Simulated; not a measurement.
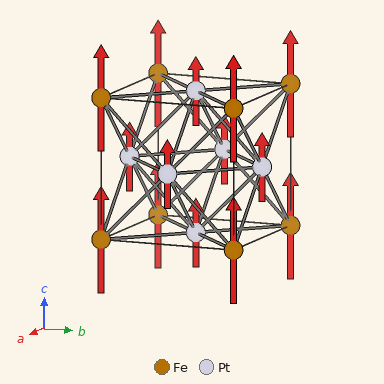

A ball-and-stick picture of a crystal structure, seen slightly off an axis. One simulation cell is framed, with atoms on its boundary repeated. Arrows are the site magnetic moments above 0.25 μB; longer means larger, and red and blue are up and down (without spin-orbit coupling the axis itself is arbitrary).

This is the state reached for FePt3. Electronic-structure method: unnamed code, DFT r2SCAN, scalar-relativistic, plane waves, PAW. Parameters: a kinetic-energy cutoff of 500 eV, k-grid 10×10×10, Gaussian smearing of 0.05 eV, collinear spins.

> Name the magnetic order and give the moments.

Ferromagnetic (within this cell). Site moments: 1 Fe +3.6 μB and 3 Pt +0.5 μB. The net spin moment of the whole cell is 4.8 μB.

The cell started as a structure as deposited in the Crystallography Open Database. Earlier steps of the study, as a rule a relaxation of our own, may have changed the cell and positions, so they can lie some per cent off the listed ones. It went into a calculation with the program.

At this level of theory the run's own cell isn't at rest (stretched, at -5 GPa), so its distances can differ from those at equilibrium, the more so the softer the solid, and its magnetic state may change on relaxation.

Run time: the r2SCAN single point behind this (4 atoms in its input) needed 19 s on 4 threads of Arm Neoverse V2, with a peak memory of 0.69 GiB. Command: `dft run input.yaml --threads 4 --pin off --max-ram 7168MiB --backend cpu --events-out ev --progress --plain --runs-dir out`. The host was shared, and the program was a development build.
